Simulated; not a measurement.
## Electronic structure of Al$_{16}$BAs$_{16}$ (cell charge +2, with a compensating background) (cell with a defect) in real space

Input

```
crystal:
  lattice:
    - [-5.7279123196, 5.7279123196, -5.7279123196]
    - [-5.7279123196, -5.7279123196, 5.7279123196]
    - [5.7279123196, 5.7279123196, 5.7279123196]
  atoms:
    - { symbol: Al, position: [0.7433410002, 0.7468825169, 0.5000996267] }
    - { symbol: Al, position: [0.5021775159, -0.0002587113, 0.4934431365] }
    - { symbol: Al, position: [0.4938821329, 0.7502475959, 0.7480759045] }
    - { symbol: Al, position: [0.2542908134, 0.2628601406, 0.5142150279], spin: 0.091 }
    - { symbol: Al, position: [0.2451661873, -0.000210941, 0.7485675655] }
    - { symbol: Al, position: [0.2592062922, 0.7566914927, 0.007451227] }
    - { symbol: Al, position: [-0.0038155378, 0.502506338, 0.5025650861] }
    - { symbol: Al, position: [-0.0036994365, 0.2525196534, 0.753026295] }
    - { symbol: Al, position: [-0.008400226, 2.80246e-05, -0.0106241611], spin: 0.091 }
    - { symbol: Al, position: [-0.0109393806, 0.7397820126, 0.251087052], spin: 0.091 }
    - { symbol: Al, position: [0.747301088, 0.5016487114, 0.7523803456] }
    - { symbol: Al, position: [0.7441019417, 0.2504302608, -0.0015654053] }
    - { symbol: Al, position: [0.7762938907, 0.0012877968, 0.2511444714], spin: 0.091 }
    - { symbol: Al, position: [0.493852134, 0.4973759243, 0.0011470391] }
    - { symbol: Al, position: [0.501837705, 0.2423049159, 0.2504958423] }
    - { symbol: Al, position: [0.2439049777, 0.4975620363, 0.2505223542] }
    - { symbol: As, position: [-0.0046173368, -0.0002661787, 0.7436700903] }
    - { symbol: As, position: [0.74577693, 0.2512620844, 0.7503755651] }
    - { symbol: As, position: [0.7393803231, -0.0030957208, -0.0095506581], spin: 0.091 }
    - { symbol: As, position: [0.502774563, 0.5070964425, 0.7578699444] }
    - { symbol: As, position: [0.4940575121, 0.2479441084, -0.0009522879] }
    - { symbol: As, position: [0.5165667775, -0.0003768052, 0.2504665205] }
    - { symbol: As, position: [0.2459060865, 0.7514425048, 0.7505483296] }
    - { symbol: As, position: [0.2458563117, 0.4997114934, 0.0025087776] }
    - { symbol: As, position: [0.2465960695, 0.240453968, 0.2515080855], spin: 0.091 }
    - { symbol: As, position: [0.2453865061, -0.0063751524, 0.49310394], spin: 0.091 }
    - { symbol: As, position: [0.0108402725, 0.759510302, 0.007305349], spin: 0.091 }
    - { symbol: As, position: [-0.0047865689, 0.4953041852, 0.2505056992] }
    - { symbol: As, position: [-0.0002928396, 0.2601993183, 0.5076941859], spin: 0.091 }
    - { symbol: As, position: [0.7459262487, 0.7446069983, 0.2537879196], spin: 0.091 }
    - { symbol: As, position: [0.7455009361, 0.499369416, 0.5018775066] }
    - { symbol: As, position: [0.4938320443, 0.7477603521, 0.4984966606] }
    - { symbol: B, position: [0.0553641233, 0.0069814974, 0.2517154831], spin: 0.091 }
  host:
    lattice:
      - [0.0, 2.8639561598, 2.8639561598]
      - [2.8639561598, 0.0, 2.8639561598]
      - [2.8639561598, 2.8639561598, 0.0]
    atoms:
      - { symbol: Al, position: [0.0, 0.0, 0.0] }
      - { symbol: As, position: [0.75, 0.75, 0.75] }
total_charge: 2
basis:
  ecutwfc: 420
  xc_grid: 2
kpoints:
  mp_grid: { grid: [2, 2, 2], shift: [0.5, 0.5, 0.5] }
hamiltonian:
  xc: pbe
scf:
  occupations: { method: gaussian, width: 0.01 }
output:
  forces: true
  stress: false
  eigenvalues: true
  populations: true
  charged_corrections:
    defect_position: [0.0, 0.0, 0.25]
    epsilon: [[11.5641, 0.0, 0.0], [0.0, 11.5641, 0.0], [0.0, 0.0, 11.5641]]
  write_density: true
  write_potential: true
  elf: true
  volumetric_format: npy
magnetization:
  spin_polarized: true
relax:
  adjacent_minimum: "off"
  f_tol: 0.025
  max_steps: 45
```

Run with:

```sh
dft run input.yaml --threads 4 --pin off --max-ram 10240MiB --backend cpu --events-out ev --progress --plain --runs-dir out
```

The fields are those of the run's last geometry, not of the input's.

Spin-polarised.

All numbers below come from DFT PBE, scalar-relativistic, plane waves, PAW.

The density is the valence pseudo-density of a PAW calculation; it isn't the true density close to the nuclei.

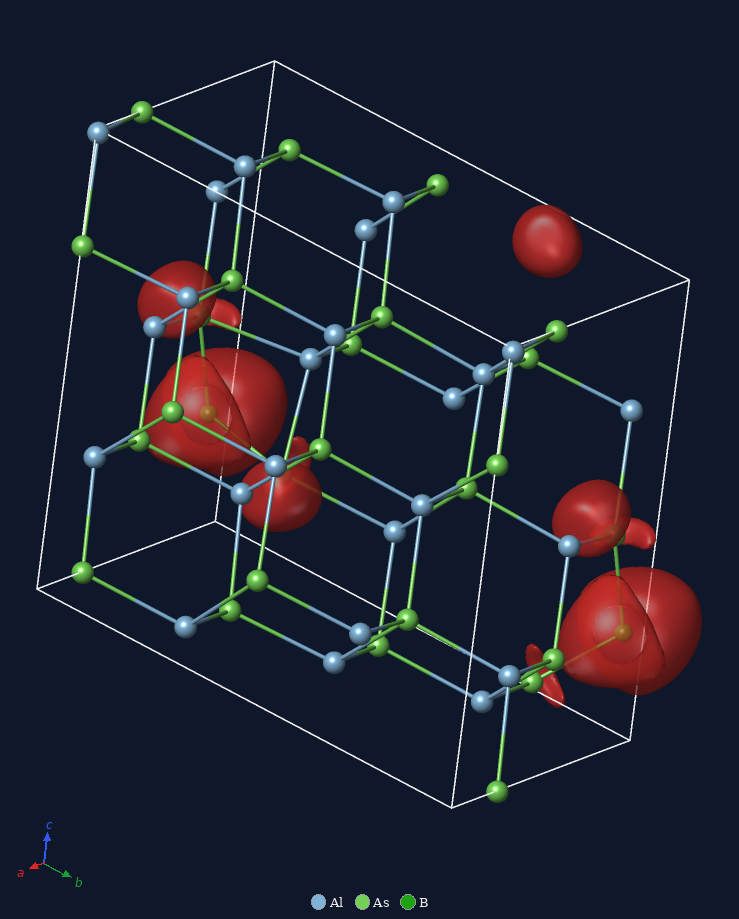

Figure 1. Isosurfaces of the magnetisation density (up minus down) at +0.008 (red) and −0.008 e/Å³ (blue), seen slightly off an axis. Sticks mark near contacts.

> Which atoms carry the moments, and with what signs?

The spin density sits on B: +0.3 μB in one cell of 33 atoms: with much of the spin spread outside that site. The cell of the calculation (33 atoms) carries 1.0 μB of net spin moment. Only one sign reaches the isovalue.

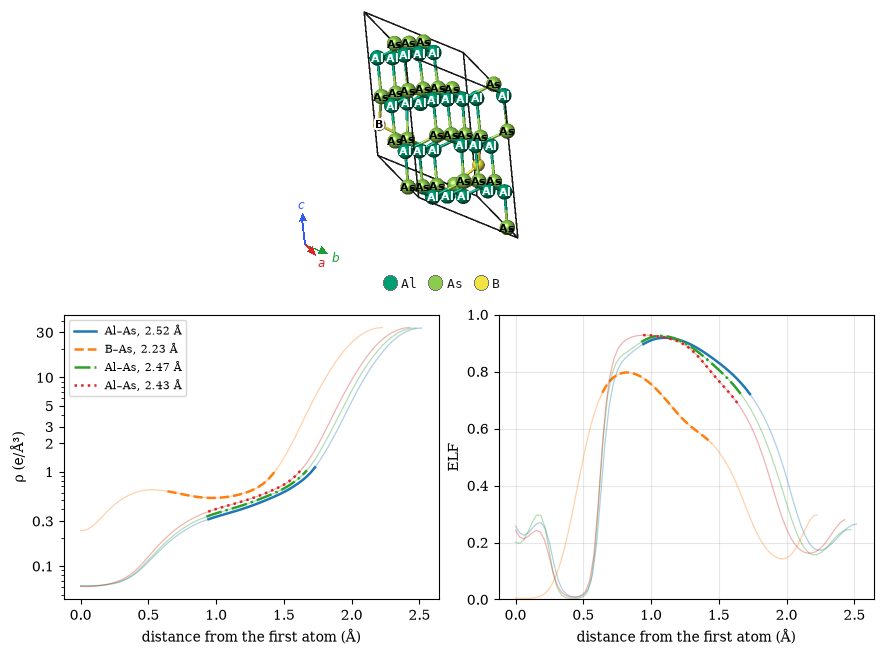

Figure 2. Valence electron density and ELF along straight lines between neighbouring atoms. Thin, pale parts lie inside the atomic spheres. The structure is drawn too.

> What can be read from the curves?

Al–As (2.52 Å): ρ at the midpoint is about 0.43 e/Å³; the ELF peaks at about 0.90 between the atoms.
B–As (2.23 Å): the density is about 0.55 e/Å³ at the midpoint; the ELF peaks at about 0.80 between the atoms.
Al–As (2.47 Å): ρ is about 0.46 e/Å³ halfway; the ELF peaks at about 0.95 between the atoms, as expected for a shared electron pair.
Al–As (2.43 Å): ρ is about 0.5 e/Å³ halfway; the ELF peaks at about 0.95 between the atoms (a shared electron pair).

> Does the calculation make it a metal, or give it a gap?

It is gapped, with a Kohn–Sham gap of 0.52 eV on the k-point mesh (the band edges may lie off the mesh, which would make the gap smaller).

Timing: the PBE relaxation behind this (33 atoms in its input) took 10 min of wall time on 4 threads of Arm Neoverse V1, with a peak memory of 2.9 GiB. The machine was shared, so the time is rough. The program was a development build.
